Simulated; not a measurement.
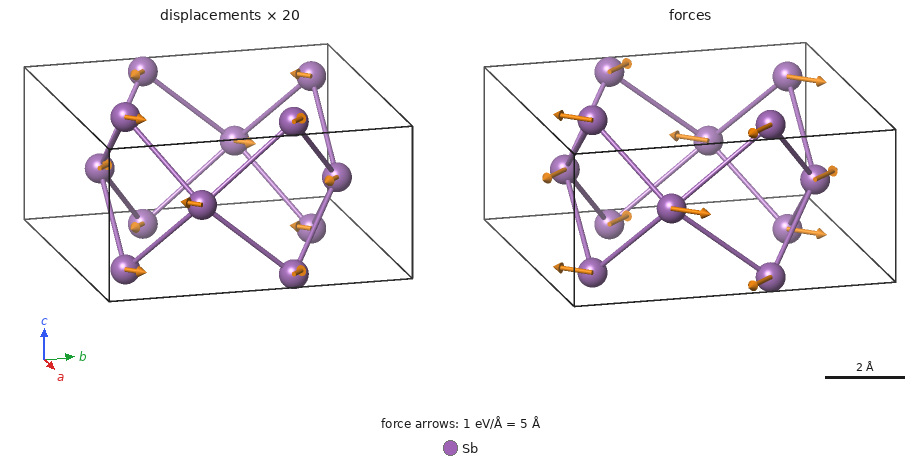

Left: a symmetric starting cell of Sb, with orange arrows for the displacements applied to it (without the part that the change of the cell carries along). Right: the displaced structure with the computed forces. Besides, the cell is strained by 0.0 % along c and +6.0 % across it (volume +12.4 %). The picture is a ball-and-stick view of the conventional cell (2 times the calculation's cell), seen slightly off an axis. Lengths and directions refer to the drawn axes.

Method: DFT PBEsol, scalar-relativistic, plane waves, PAW. (plane-wave cutoff 420 eV; k-point mesh 12 × 12 × 12; occupations gaussian; smearing width 0.1 eV; no spin polarisation)

Describe the distortion and the response.

Answer. Atoms are displaced by 0.03 Å relative to the cell. No relaxation follows. The starting cell wasn't computed here and needn't be at equilibrium, so pressure and forces aren't due to the change alone. Among the bonded contacts that change: Sb–Sb 3.170 → 3.320 Å, Sb–Sb 3.028 → 3.082 Å. The space group stays I4/mcm (No. 140). The pressure is −4.6 GPa (not all of it need come from the change, since the unchanged cell can be under pressure at this level too). The principal stresses (compression positive) are −4.4 GPa along c and −4.8 GPa across it. The largest forces, 0.23 eV/Å, act on 4 Sb atoms of the calculation's cell. The forces point straight back along the displacements (cosine −1.00).

The PBEsol single point behind this (4 atoms in its input) took 73 s (wall time) on one thread (processor not recorded). Launch command: `dft run input.yaml --threads 1 --pin off --max-ram 1331MiB --backend cpu --events-out ev --progress --plain --runs-dir out`. The program was a development build.
